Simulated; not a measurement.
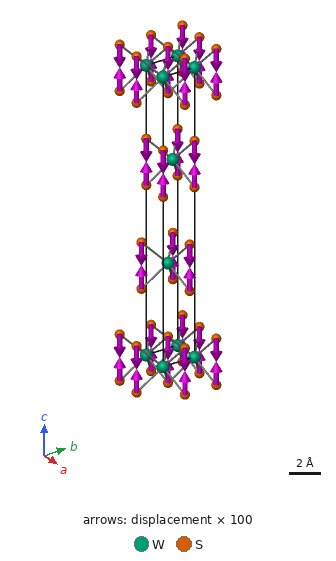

A relaxation of crystalline WS2 (built on the database_160 type). The starting structure is drawn; purple arrows show the displacements (the part carried along by the change of the cell is left out), magnified 100 times.

A ball-and-stick model of the conventional cell (3 times the calculation's cell), seen slightly off an axis. Lengths and directions refer to the drawn axes.

Case: structure listed in a database for this formula (R3m, No. 160).

Method: DFT r2SCAN, scalar-relativistic, plane waves, PAW. Set-up: plane-wave cutoff 500 eV; k-point mesh 12 × 12 × 12; occupations gaussian; smearing width 0.02 eV; no spin polarisation; cell and atoms relaxed; force threshold 0.01 eV/Å; at most 80 steps.

Question: Which element moves most?

Answer: Sulfur: up to 0.016 Å, against 0.000 Å for tungsten.

Question: Describe the change and its energy.

Answer: The largest moves relative to the cell, 0.016 Å, are those of S atoms. W stays in place. The volume changes by +0.8 %, with a = b 3.185 → 3.182 Å (−0.1 %), c 19.469 → 19.665 Å (+1.0 %). The space group stays R3m (No. 160). The energy falls by 0.1 meV per atom in 3 accepted moves (5 points after the start). The largest force component goes from 0.036 to 0.00038 eV/Å. The pressure goes from −0.23 to 0.00 GPa. The line search rejected the trial step at point 3 of the run, counted from 0. At 1 point the geometry stayed and the basis and grid were re-selected for the new cell (energy shift of less than 0.05 meV per atom at most each time).

Run time: the r2SCAN cell relaxation behind this (3 atoms in its input) took 1.8 min of wall time on one thread of Intel Xeon 6975P-C (Granite Rapids), with a peak memory of 0.68 GiB. The command was `dft run input.yaml --threads 1 --pin off --max-ram 2560MiB --backend cpu --events-out ev --progress --plain --runs-dir out`. The host was shared, and the program was a development build.
